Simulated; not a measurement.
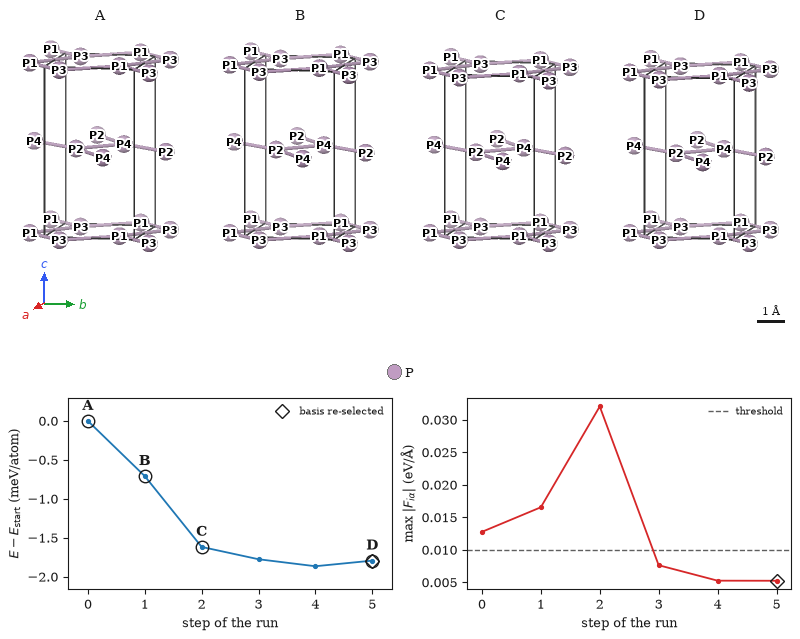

Frames of a relaxation of solid P (a generated structure, set up in P4_2/mnm), marked on the history of the run. Style: ball-and-stick. Shown: the cell of the calculation, slightly off an axis.

Case: N → P on all its sites, cell and atoms relaxed.

Theory: DFT PBE, scalar-relativistic, plane waves, PAW. Settings: plane-wave cutoff 420 eV; k-point mesh 12 × 12 × 8; occupations gaussian; smearing width 0.1 eV; no spin polarisation; cell and atoms relaxed; force threshold 0.01 eV/Å; at most 60 steps.

Describe the path.

Answer. The energy falls by 1.8 meV per atom in 4 accepted moves (5 points after the start). Largest force component: 0.013 eV/Å at the start, 0.0053 eV/Å at the end. Pressure: −0.47 GPa at the start and 0.02 GPa at the end. The SCF was repeated once at an unchanged geometry on a basis and grid sized afresh for the cell, which shifted the energy by 0.1 meV per atom at most. No atom moves by more than 0.005 Å relative to the cell. The drawn cell changes as follows: a = b 3.451 → 3.453 Å (0.0 %), c 6.442 → 6.076 Å (−5.7 %); the volume changes by −5.6 %. The space group stays P4_2/mnm (No. 136). Energy changes below include the shifts from bases selected anew. From step 0 to 1: volume −1.5 %, energy −0.7 meV per atom. From step 1 to 2: volume −3.6 %, energy −0.9 meV per atom. From step 2 to 5: volume −0.6 %, energy −0.2 meV per atom.

```csv
step,"E − E(0), meV/atom","largest force component, eV/Å","pressure, GPa","volume, Å³/atom",note
0,0.00,0.0128,-0.47,19.183,
1,-0.71,0.0166,-0.14,18.899,
2,-1.62,0.0321,0.33,18.213,
3,-1.77,0.0076,0.23,18.065,
4,-1.86,0.0053,0.03,18.110,
5,-1.79,0.0053,0.02,18.110,"same geometry, new basis"
```

Run time: the PBE cell relaxation behind this (4 atoms in its input) took 54 s on one thread of Intel Xeon Platinum 8259CL (Skylake/Cascade Lake), with a peak memory of 0.48 GiB. Launch command: `dft run input.yaml --threads 1 --pin off --max-ram 2560MiB --backend cpu --events-out ev --progress --plain --runs-dir out`. The host was shared, so the time is rough. The program was a development build.
